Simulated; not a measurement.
# Geometry relaxation, with input and output: BaSrO₂

System: BaSrO₂ (R-3m, 4 atoms in the cell).
Method: DFT, r2SCAN, plane waves, PAW, no spin polarisation.

The structure derives from a Materials Project entry. Figures and captions count atoms from 1; the log counts them from 0 in places.

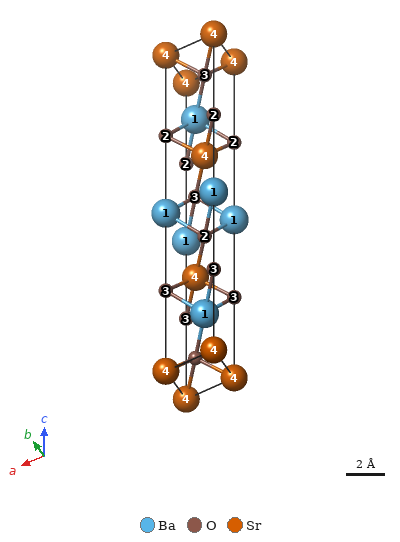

Figure 1. The input geometry (ball-and-stick view of the cell 3 times as large as that of the calculation, set on its symmetry axes, seen at an oblique angle; atoms are numbered from 1 in the order of the input).

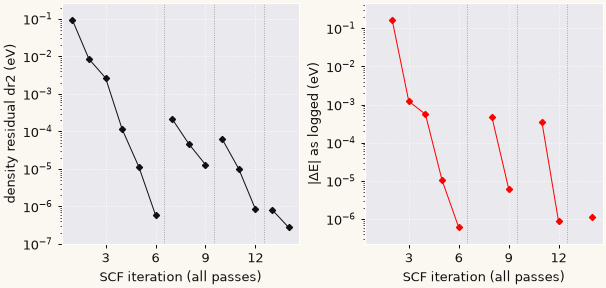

Figure 2. Convergence of the self-consistent field: density residual dr2 and size of the energy change against the SCF iteration. The dotted lines part the SCF passes of the relaxation: geometry steps, rejected trials and re-solves on a re-selected basis. The passes take 6, 3, 3 and 2 iterations.

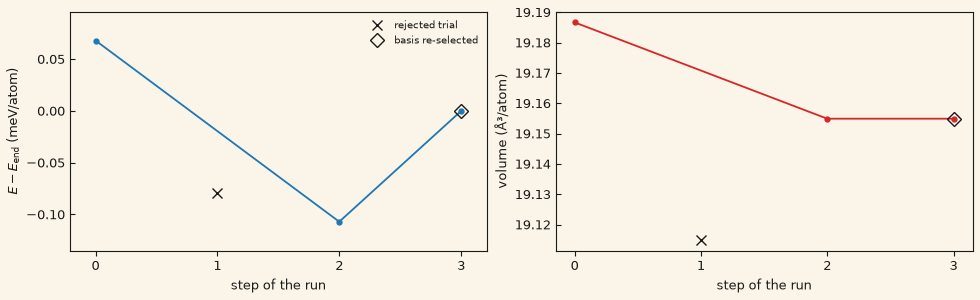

Figure 3. Progress of the relaxation, step by step (the first geometry is step 0 here and step 1 in the log). After 2 geometry steps the energy has fallen by 0.2 meV per atom. Largest force component: 0.013 eV/Å at the start, 0.0021 eV/Å at the end. Pressure: −0.12 GPa at the start and 0.02 GPa at the end. The line search rejected the trial step at point 1 (counted from 0) and went back. The atoms keep their places relative to the cell (all moves are under 0.005 Å). A last SCF at the same geometry on a re-selected plane-wave basis shifts the energy by +0.1 meV per atom.

These pictures come from the run below.

The input:
```yaml
crystal:
  lattice:
    - [1.8861498238, 1.0889691085, 6.2275398043]
    - [-1.8861498238, 1.0889691085, 6.2275398043]
    - [0.0, -2.177938217, 6.2275398043]
  atoms:
    - { symbol: Ba, position: [0.5, 0.5, 0.5] }
    - { symbol: O, position: [0.7448750083, 0.7448750083, 0.7448750083] }
    - { symbol: O, position: [0.2551249917, 0.2551249917, 0.2551249917] }
    - { symbol: Sr, position: [0.0, 0.0, 0.0] }
basis:
  ecutwfc: "400 eV"
kpoints:
  mp_grid: { grid: [9, 9, 9] }
hamiltonian:
  xc: r2scan
scf:
  occupations: { method: gaussian, width: 0.02 }
  convergence: { dr2_threshold: 0.0001 }
output:
  forces: true
  eigenvalues: true
  stress: true
relax:
  adjacent_minimum: "off"
  f_tol: 0.01
  max_steps: 50
  cell: { stress_tol: 0.1 }
```

Launch command:
```bash
dft run input.yaml --threads 8 --pin off --max-ram 14336MiB --backend cpu --events-out ev --progress --plain --runs-dir out
```

Log:
```
Warning: basis.ecutwfc = 400 eV is below the records' recommended 500 eV, and the density's cutoff is lower with it unless basis.ecutrho_ratio is high enough to keep the records' density cutoff: compare with a run at a higher cutoff
Warning: scf.convergence.dr2_threshold = 1e-4 eV is looser than this run's default, which is 1e-7 eV or tighter. The error in the forces grows as the threshold's square root, so leave the key out unless less accurate forces are enough
Warning: relax.cell: scf.convergence.dr2_threshold = 1e-4 eV is looser than the 1.6e-9 eV advised for a relaxation that steers and ends on the stress (1e-10 eV for each atom of the cell: 4, times the square of relax.cell.stress_tol = 0.1 GPa over its default 0.05). What an SCF threshold leaves in a stress goes as its square root, and in the free energy as the threshold itself, and one threshold admits the most on a small cell: of the crystals measured, under no hybrid functional and no lock of the moments, on runs that ended without the residual-converged pass, on stresses that held no estimate of that error, the worst erred by over 100 MPa in a component at 1e-7 eV an atom and by under 5 at 1e-10. Set scf.convergence.dr2_threshold to 1.6e-9 eV or tighter. The threshold is an SCF's pass mark: one that does not reach it within its budget of iterations ends unconverged, or closes short of it on a stop that the run arms, and scf.convergence.dr2_threshold's page says what that costs each kind of run
The last accepted step is kept in [file] (removed where the run ends without a failure and the disk answers)
basis.fft_grid_basis auto: the FFT boxes are laid along the combinations [[1, 0, -1], [0, 1, -1], [0, 0, 1]] of the cell's own vectors, 3.772, 3.772 and 6.597 Å long. The dense box has 25×25×45 points. Along the cell's own vectors, as sized, it would have 45×45×45, 3.24 times as many. Of the 12 symmetry operations that the crystal satisfies within crystal.symmetry.tolerance (time reversal apart; of a slab, those that keep its plane) the dense box along the cell's own vectors carries 12, and the one as laid loses 8 of those. basis.fft_grid_basis: typed keeps the cell's own vectors: state it where this run's energies or levels are differenced outside the engine with another run's, or held beside a run that keeps those vectors.
Engine: dft, aarch64-unknown-linux-gnu
Pseudopotentials: kind: paw
Pseudopotential: Ba, paw, valence charge 10, recommended cutoff 500 eV (meta_gga), Ba.paw
Pseudopotential: O, paw, valence charge 6, recommended cutoff 500 eV (meta_gga), O.paw
Pseudopotential: Sr, paw, valence charge 10, recommended cutoff 500 eV (meta_gga), Sr.paw
Functional definition: r2SCAN
  parameter k0 = 0.174
  parameter k1 = 0.065
  parameter a1 = 4.9479
  exchange = r2scan_x(k0 = k0, k1 = k1, a1 = a1)
  correlation = r2scan_c
Crystal: 4 atoms, lattice volume = 76.747 Å³
Basis set: ecut = 400 eV, 1413 PW (Γ), FFT grids on a1−a3, a2−a3, a3, exchange–correlation on 100×100×180 points (64 copies of the dense FFT grid, shifted against one another)
Bands: 20, of which v1, the nominal top of the filled ones, is band 16 counted from 1 (15 counted from 0)
Symmetry: 12 space group operations
Space group: R-3m (ITA 166), of the structure as read, at distance tolerance 4.2e-5 Å
k-points: 85 of 729
Non-local potential: Ba, projectors of the file, l = 0: 3, l = 1: 2, l = 2: 2, l = 3: 2
Non-local potential: O, projectors of the file, l = 0: 2, l = 1: 2, l = 2: 1
Non-local potential: Sr, projectors of the file, l = 0: 3, l = 1: 2, l = 2: 2
PAW form: soft (Blöchl's): semilocal exchange-correlation on the pseudo side does not see the compensation charge
PAW frozen core: Ba, regenerated for the run's functional (the file was generated under x = pbe(κ = 0.804, μ = 0.2195149727645171), c = pbe(β = 0.06672455060314922))
PAW frozen core: O, regenerated for the run's functional (the file was generated under x = pbe(κ = 0.804, μ = 0.2195149727645171), c = pbe(β = 0.06672455060314922))
PAW frozen core: Sr, regenerated for the run's functional (the file was generated under x = pbe(κ = 0.804, μ = 0.2195149727645171), c = pbe(β = 0.06672455060314922))
PAW one-centre angular grid: Ba, 302 points (default); XC on 160 Gauss nodes
PAW one-centre angular grid: O, 302 points (default); XC on 160 Gauss nodes
PAW one-centre angular grid: Sr, 302 points (default); XC on 160 Gauss nodes
Initial density: superposition of atomic densities (neutral atoms: chi_scale 0, normalization atom), corrected by the library's trained network
Initial wavefunctions: pseudopotential atomic-orbital guess
Functional: x = r2scan, c = r2scan; τ floored in thin density (d = 2e-4 eV/Å³)
SCF iter   1: F=—  HF=-10662.739488 eV  |F-HF|=—  |Δ(HF+E_count)|=         —  Δρ=9.07e-3  dr2=9.41e-2  dr2_τ=1.05e-1  ethr=1.77e-3  ⟨swp⟩=8.9  Hψ=10961  notcnv=0
preconditioner: auto → Resta (q_TF=auto, 2.358 Å⁻¹)  ε∞=3.5  [insulator: Δε(μ)=3.358 eV  Ē_g=14.298 eV  σ=0.020 eV  W_gap=1.00  n_scr=22 (ndim 8)  ℏωp=22.4 eV  f_vac=0.000  D(μ)=0.00/eV (n_scr^D=0)  ε∞_Penn≈3.5]
SCF iter   2: F=—  HF=-10662.905963 eV  |F-HF|=—  |Δ(HF+E_count)|=   1.66e-1  Δρ=5.22e-3  dr2=8.50e-3  dr2_τ=4.04e-3  ethr=2.94e-4  ⟨swp⟩=2.9  Hψ=4006  notcnv=0
SCF iter   3: F=—  HF=-10662.904743 eV  |F-HF|=—  |Δ(HF+E_count)|=   1.22e-3  Δρ=2.01e-3  dr2=2.66e-3  dr2_τ=2.07e-4  ethr=2.66e-5  ⟨swp⟩=2.4  Hψ=2851  notcnv=0
SCF iter   4: F=—  HF=-10662.904186 eV  |F-HF|=—  |Δ(HF+E_count)|=   5.58e-4  Δρ=4.69e-4  dr2=1.13e-4  dr2_τ=1.51e-5  ethr=8.32e-6  ⟨swp⟩=2.6  Hψ=2912  notcnv=0
iter 5 did not close the SCF: its close was put off for the readings that it lacked (scf_convergence_deferred on its scf_iter line)
SCF iter   5: F=-10662.904191 eV  HF=-10662.904196 eV  |F-HF|=5.36e-6  |Δ(HF+E_count)|=   1.04e-5  Δρ=1.04e-4  dr2=1.13e-5  dr2_τ=7.28e-7  ethr=3.53e-7  ⟨swp⟩=2.9  Hψ=3032  notcnv=0
SCF iter   6: F=-10662.904196 eV  HF=-10662.904197 eV  |F-HF|=2.92e-7  |Δ(HF+E_count)|=   6.04e-7  Δρ=2.51e-5  dr2=5.94e-7  dr2_τ=2.58e-8  ethr=3.52e-8  ⟨swp⟩=4.1  Hψ=6413  notcnv=0
SCF 1 converged in 6 iterations: F = -10662.904196 eV  dr2 = 5.94e-7
  greatest PAW one-centre occupation: 0.988 electrons in one spin orbital (limit 2), on the Sr atom at site 3 (counted from 0), in its partial waves of l = 0
relax step   1: F+E_penalty+E_count = -10662.90419641 eV  Δ(F+E_penalty+E_count) = +0.000e0 eV  max|allowed force component| = 1.336e-2 eV/Å  Δτ_max = 0.0000 Å  P = -0.124 GPa  Ω = 76.747 Å³  (6 SCF iters, accepted)
Crystal: 4 atoms, lattice volume = 76.460 Å³
Initial density: handed on by an earlier stage of this run
Initial wavefunctions: those handed on with the density
iter 1 solved again at ethr=6.36e-7 eV; its pass at ethr=3.10e-3 eV (dr2=2.04e-4 eV) is discarded
SCF iter   1: F=—  HF=-10662.904320 eV  |F-HF|=—  |Δ(HF+E_count)|=         —  Δρ=7.22e-4  dr2=2.16e-4  dr2_τ=3.05e-3  ethr=6.36e-7  ⟨swp⟩=3.0  Hψ=12758  notcnv=0
preconditioner: auto → Resta (q_TF=auto, 2.360 Å⁻¹)  ε∞=3.5  [insulator: Δε(μ)=3.090 eV  Ē_g=14.161 eV  σ=0.020 eV  W_gap=1.00  n_scr=22 (ndim 8)  ℏωp=22.5 eV  f_vac=0.000  D(μ)=0.00/eV (n_scr^D=0)  ε∞_Penn≈3.5]
SCF iter   2: F=—  HF=-10662.904782 eV  |F-HF|=—  |Δ(HF+E_count)|=   4.62e-4  Δρ=3.13e-4  dr2=4.66e-5  dr2_τ=5.70e-6  ethr=6.36e-7  ⟨swp⟩=2.0  Hψ=3397  notcnv=0
SCF iter   3: F=-10662.904785 eV  HF=-10662.904789 eV  |F-HF|=3.98e-6  |Δ(HF+E_count)|=   6.30e-6  Δρ=1.45e-4  dr2=1.31e-5  dr2_τ=2.17e-6  ethr=1.46e-7  ⟨swp⟩=7.7  Hψ=8871  notcnv=0
SCF 2 converged in 3 iterations: F = -10662.904785 eV  dr2 = 1.31e-5
relax step   2: F+E_penalty+E_count = -10662.90478476 eV  Δ(F+E_penalty+E_count) = -5.883e-4 eV  max|allowed force component| = 3.235e-2 eV/Å  Δτ_max = 0.0053 Å  P = +0.194 GPa  Ω = 76.460 Å³  energy of the carried Pulay correction = +9.174e-4 eV  (3 SCF iters, rejected (line search))
Crystal: 4 atoms, lattice volume = 76.620 Å³
iter 1 solved again at ethr=3.59e-7 eV; its pass at ethr=3.10e-3 eV (dr2=1.15e-4 eV) is discarded
SCF iter   1: F=—  HF=-10662.904549 eV  |F-HF|=—  |Δ(HF+E_count)|=         —  Δρ=4.08e-4  dr2=6.32e-5  dr2_τ=1.54e-3  ethr=3.59e-7  ⟨swp⟩=3.0  Hψ=12333  notcnv=0
preconditioner: auto → Resta (q_TF=auto, 2.359 Å⁻¹)  ε∞=3.5  [insulator: Δε(μ)=3.096 eV  Ē_g=14.152 eV  σ=0.020 eV  W_gap=1.00  n_scr=22 (ndim 8)  ℏωp=22.4 eV  f_vac=0.000  D(μ)=0.00/eV (n_scr^D=0)  ε∞_Penn≈3.5]
SCF iter   2: F=—  HF=-10662.904897 eV  |F-HF|=—  |Δ(HF+E_count)|=   3.48e-4  Δρ=1.49e-4  dr2=1.01e-5  dr2_τ=1.16e-6  ethr=1.98e-7  ⟨swp⟩=5.0  Hψ=10126  notcnv=0
SCF iter   3: F=-10662.904896 eV  HF=-10662.904896 eV  |F-HF|=2.75e-7  |Δ(HF+E_count)|=   8.75e-7  Δρ=4.12e-5  dr2=8.56e-7  dr2_τ=1.26e-7  ethr=3.14e-8  ⟨swp⟩=3.3  Hψ=7383  notcnv=0
SCF 3 converged in 3 iterations: F = -10662.904896 eV  dr2 = 8.56e-7
relax step   3: F+E_penalty+E_count = -10662.90489608 eV  Δ(F+E_penalty+E_count) = -6.997e-4 eV  max|allowed force component| = 1.724e-3 eV/Å  Δτ_max = 0.0013 Å  P = +0.024 GPa  Ω = 76.620 Å³  energy of the carried Pulay correction = +4.058e-4 eV  (3 SCF iters, accepted)
Initial wavefunctions: pseudopotential atomic-orbital guess (no wavefunctions were taken with the density)
iter 1 solved again at ethr=1.91e-6 eV; its pass at ethr=3.10e-3 eV (dr2=6.10e-4 eV) is discarded
SCF iter   1: F=—  HF=-10662.904467 eV  |F-HF|=—  |Δ(HF+E_count)|=         —  Δρ=4.81e-5  dr2=8.26e-7  dr2_τ=2.76e-7  ethr=1.91e-6  ⟨swp⟩=3.1  Hψ=15311  notcnv=0
eigensolver tolerance schedule: the retry pair's looser diagonalisation over-reported the residual by 737.69 of it (diagonalisation noise at 0.83 of the residual, at the tolerance the schedule requests for it); recorded, not acted on — ethr = c·dr2/N_el stays at c = 1.0e-1
preconditioner: auto → Resta (q_TF=auto, 2.359 Å⁻¹)  ε∞=3.5  [insulator: Δε(μ)=3.097 eV  Ē_g=14.154 eV  σ=0.020 eV  W_gap=1.00  n_scr=22 (ndim 8)  ℏωp=22.4 eV  f_vac=0.000  D(μ)=0.00/eV (n_scr^D=0)  ε∞_Penn≈3.5]
SCF iter   2: F=-10662.904468 eV  HF=-10662.904468 eV  |F-HF|=1.29e-7  |Δ(HF+E_count)|=   1.11e-6  Δρ=2.70e-5  dr2=2.77e-7  dr2_τ=5.83e-8  ethr=2.58e-9  ⟨swp⟩=6.7  Hψ=8120  notcnv=0
SCF 4 converged in 2 iterations: F = -10662.904468 eV  dr2 = 2.77e-7
relax step   4: F+E_penalty+E_count = -10662.90446810 eV  Δ(F+E_penalty+E_count) = +4.280e-4 eV  max|allowed force component| = 2.149e-3 eV/Å  Δτ_max = 0.0000 Å  P = +0.016 GPa  Ω = 76.620 Å³  stress off target by 2.83e-2 GPa  SCF on the basis re-selected at this cell (its energy is not comparable with the rows above)  (2 SCF iters)
basis re-selected at this cell: Δ(F+E_penalty+E_count) = +4.280e-4 eV, ΔP = -0.008 GPa vs the last step (what re-selecting the basis moved, of the pressure what is left beyond the Pulay correction that the steps carried, after the strain that the cell walked since its last selection, with what the two solves' SCF thresholds leave and, on support functions, any second-order correction that the steps lacked; it is no measure of the basis error at this ecutwfc). This SCF's stress stands 2.83e-2 GPa from its target on what of the cell is left free (relax.cell.stress_tol is 1.00e-1 GPa) and its largest allowed force component is 2.15e-3 eV/Å (relax.f_tol is 1.00e-2 eV/Å): within both
SCF converged after 2 iterations
Free energy (F): -10662.904468 eV
Harris-Foulkes:  -10662.904468 eV  (|F-HF|=1.29e-7)
Internal energy: -10662.904468 eV  (E = F + TS)
E sigma→0 (E₀):  -10662.904468 eV
Fermi energy:    9.380766 eV
--- Per-component energies (eV) ---
  E_band       = -94.264768
  E_kinetic    = 770.542916
  E_local      = -1444.399359  (includes V_loc(G=0)·N_el)
  E_nonlocal   = 351.671613
  E_hartree    = 444.740710
  E_xc         = -471.724514
  E_vxc        = -543.018381  (∫ρ·V_xc dr)
  E_paw        = -8286.183763  (= ΣΔE_a)
  E_vpaw       = -149.375204  (= ΣTr[D̂ρ^β])
  E_aug_tail   = 0.004752  (compensation charges beyond the density's cutoff)
  E_vtau       = 30.823487  (kinetic-family band-sum trace: ∫τ·v_τ [+ j·A + Jᵃ·Aᵃ] dr)
  E_ewald      = -2027.417322
  E_core_change = -0.139502  (= ΣΔE_core)
  E_smearing   = -0.000000  (= −TS)
  E_closure    = 0.000000  (closes the sum)
  Σ components = -10662.904468   (vs F -10662.904468, Δ=0.00e0)
--- Forces (eV/Å), atoms counted from 1 ---
  atom   1  Ba     0.00000000     0.00000000     0.00000000
  atom   2  O     -0.00000000     0.00000000    -0.00214882
  atom   3  O      0.00000000    -0.00000000     0.00214882
  atom   4  Sr     0.00000000     0.00000000     0.00000000
  max |Σ_I F_I| component: 8.67e-19 eV/Å
--- Stress (GPa, compression-positive) ---
        0.028262       0.000000      -0.000000
        0.000000       0.028262      -0.000000
       -0.000000      -0.000000      -0.008352
  P = ⅓ Tr σ = 0.0161 GPa (0.161 kbar)
--- Band table (eV; the first three rows and the last of 85) ---
  k-point 0: bands = ["-25.6460", "-18.2656", "-9.0453", "-7.9833", "-6.8293", "-6.8293", "-6.3383", "-2.4751", "-2.3895", "-2.3895", "6.0270", "6.7139", "6.7139", "7.7406", "7.7406", "7.7669", "12.3391", "13.3093", "13.8646", "13.8646"]
  k-point 1: bands = ["-25.6392", "-18.2372", "-8.9763", "-8.1366", "-6.8454", "-6.7587", "-6.3929", "-2.5550", "-2.5009", "-2.4391", "6.2118", "6.7758", "6.8966", "7.3843", "7.6882", "7.6910", "12.7970", "13.3237", "13.6418", "14.1736"]
  k-point 2: bands = ["-25.6221", "-18.1639", "-8.8116", "-8.4150", "-6.8857", "-6.7388", "-6.4862", "-2.8721", "-2.6178", "-2.5609", "6.4436", "6.8571", "6.9191", "7.3817", "7.5196", "7.5686", "12.6822", "13.7732", "14.0127", "14.5858"]
  k-point 84: bands = ["-25.6389", "-18.2408", "-8.6812", "-8.4743", "-6.8455", "-6.7847", "-6.3272", "-2.5529", "-2.4958", "-2.4393", "6.4402", "6.7820", "6.9824", "7.3310", "7.4245", "7.5091", "12.8001", "13.2909", "14.4140", "14.6401"]
--- Relaxed structure (3 steps of the walk, 2 accepted, 1 SCFs on fresh bases) ---
  F+E_penalty+E_count = -10662.90446810 eV   max|allowed force component| = 2.149e-3 eV/Å   (the final SCF, on the basis selected at the relaxed cell)
  cell:  # Å, volume = 76.6197 Å³
    - [1.8875353262130252, 1.089769028694018, 6.208110762105182]
    - [-1.8875353262130252, 1.089769028694018, 6.208110762105182]
    - [2.181759800175418e-33, -2.179538057388036, 6.208110762105182]
  atoms:
    - { symbol: Ba, position: [0.5, 0.5, 0.5] }
    - { symbol: O, position: [0.7448055883186859, 0.7448055883186859, 0.7448055883186859] }
    - { symbol: O, position: [0.25519441168131407, 0.25519441168131407, 0.25519441168131407] }
    - { symbol: Sr, position: [2.9016331931936872e-21, 2.9016331931936756e-21, 2.901633193193674e-21] }
```

Trajectory as extended XYZ (Å, eV, eV/Å), 4 frames, from step=1 to step=4:
```
4
Lattice="1.8861 1.0890 6.2275 -1.8861 1.0890 6.2275 0.0000 -2.1779 6.2275" Properties=species:S:1:pos:R:3:forces:R:3 step=1 energy=-10662.90420 pressure_GPa=-0.12
Ba    0.0000    0.0000    9.3413    0.0000   0.0000   0.0000
O     0.0000    0.0000   13.9162    0.0000   0.0000  -0.0134
O     0.0000    0.0000    4.7664    0.0000   0.0000   0.0134
Sr    0.0000    0.0000    0.0000    0.0000   0.0000   0.0000
4
Lattice="1.8894 1.0908 6.1830 -1.8894 1.0908 6.1830 0.0000 -2.1817 6.1830" Properties=species:S:1:pos:R:3:forces:R:3 step=2 energy=-10662.90479 pressure_GPa=0.19 accepted=F
Ba    0.0000    0.0000    9.2744    0.0000   0.0000   0.0000
O     0.0000    0.0000   13.8113    0.0000   0.0000   0.0323
O     0.0000    0.0000    4.7376    0.0000   0.0000  -0.0323
Sr    0.0000    0.0000    0.0000    0.0000   0.0000   0.0000
4
Lattice="1.8875 1.0898 6.2081 -1.8875 1.0898 6.2081 0.0000 -2.1795 6.2081" Properties=species:S:1:pos:R:3:forces:R:3 step=3 energy=-10662.90490 pressure_GPa=0.02
Ba    0.0000    0.0000    9.3122    0.0000   0.0000   0.0000
O     0.0000    0.0000   13.8715    0.0000   0.0000  -0.0017
O     0.0000    0.0000    4.7528    0.0000   0.0000   0.0017
Sr    0.0000    0.0000    0.0000    0.0000   0.0000   0.0000
4
Lattice="1.8875 1.0898 6.2081 -1.8875 1.0898 6.2081 0.0000 -2.1795 6.2081" Properties=species:S:1:pos:R:3:forces:R:3 step=4 energy=-10662.90447 pressure_GPa=0.02
Ba    0.0000    0.0000    9.3122    0.0000   0.0000   0.0000
O     0.0000    0.0000   13.8715    0.0000   0.0000  -0.0021
O     0.0000    0.0000    4.7528    0.0000   0.0000   0.0021
Sr    0.0000    0.0000    0.0000    0.0000   0.0000   0.0000
```

Key numbers:

| quantity | value |
| --- | --- |
| outcome | converged |
| space group (tolerance 0.01 Å) | R-3m (166) |
| electrons treated | 32 |
| free energy | −10662.9045 eV |
| Fermi energy | 9.381 eV |
| gap on the k-point mesh | 3.10 eV |
| pressure | 0.02 GPa |
| final volume | 76.62 Å³ |
| largest force (length of the vector) at the end | 0.002 eV/Å |
| final cell | a = 6.580 Å, b = 6.580 Å, c = 6.580 Å, α = 33.34°, β = 33.34°, γ = 33.34° |
| hardware | 8 threads of Arm Neoverse V2, 24 GiB of memory available, shared host |
| wall time | 7 s (CPU time 51 s) |
| peak memory | 0.6 GiB |

Settings chosen away from the usual ones: basis.ecutwfc set to 400 eV (from 500); scf.convergence.dr2_threshold set to 0.0001. These settings are looser than, or depart from, a standard set-up, so the numbers are not reference values for this system. Warnings of the run: the cutoff is below the recommended one; the SCF threshold is loose for the printed forces; the SCF threshold is looser than advised for the printed stress.
